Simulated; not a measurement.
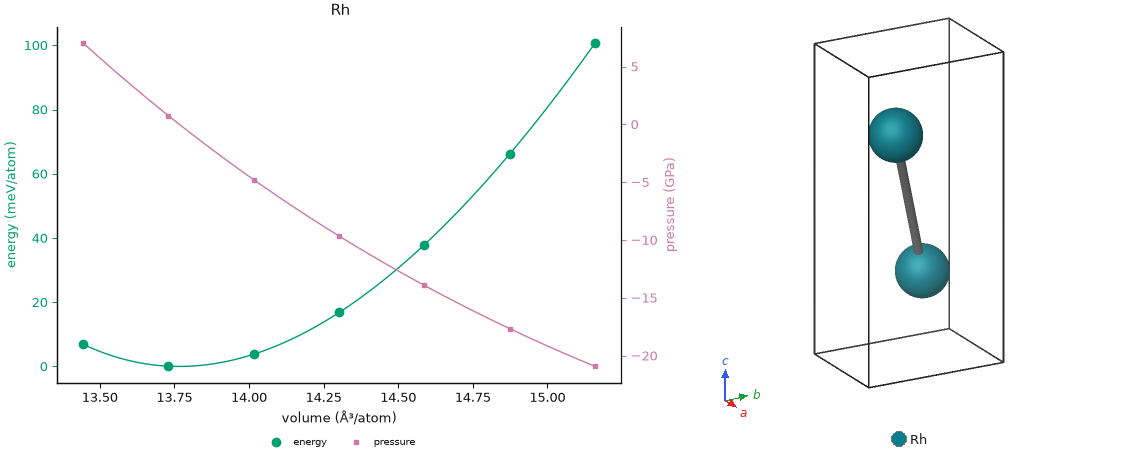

**Figure.** Energy and pressure against volume for Rh, space group P6_3/mmc (No. 194). The conventional cell is drawn beside the plot.

A third-order Birch–Murnaghan fit gives V0 = 13.77 Å³/atom, B0 = 280 GPa and B′ = 5.2. The energy is 7 meV/atom at volume 13.44 Å³/atom and 101 meV/atom at 15.16 Å³/atom; the lowest computed point is at volume 13.73 Å³/atom (0 meV/atom). The pressure falls from 7.04 GPa at volume 13.44 Å³/atom to −20.93 GPa at 15.16 Å³/atom, and changes sign near 13.77 Å³/atom.

Computed with an electronic-structure code: plane-wave DFT, no spin polarisation; energies at scaled volumes of the given cell, shape and fractions fixed, counted from the fit's minimum, third-order Birch-Murnaghan fit. Level: r2SCAN.

- k mesh: 11×11×6
- occupations: Fermi–Dirac
- smearing width: 0.05 eV
- potentials: built-in PAW
- wave cutoff: 500 eV
- density cutoff: 2000 eV

Cell as given: a = 2.731 Å, b = 2.731 Å, c = 4.428 Å, α = 90.00°, β = 90.00°, γ = 120.00°; 2 atoms.

Caveats: the atomic fractions, and in a volume scan the shape, are frozen while scaling, which makes layered, chain and framework solids too stiff.

Cost: the r2SCAN equation of state behind this (2 atoms in its input) took 19 s (wall time) on 2 threads of Arm Neoverse V2. The host was shared with other jobs. The program was a development build.
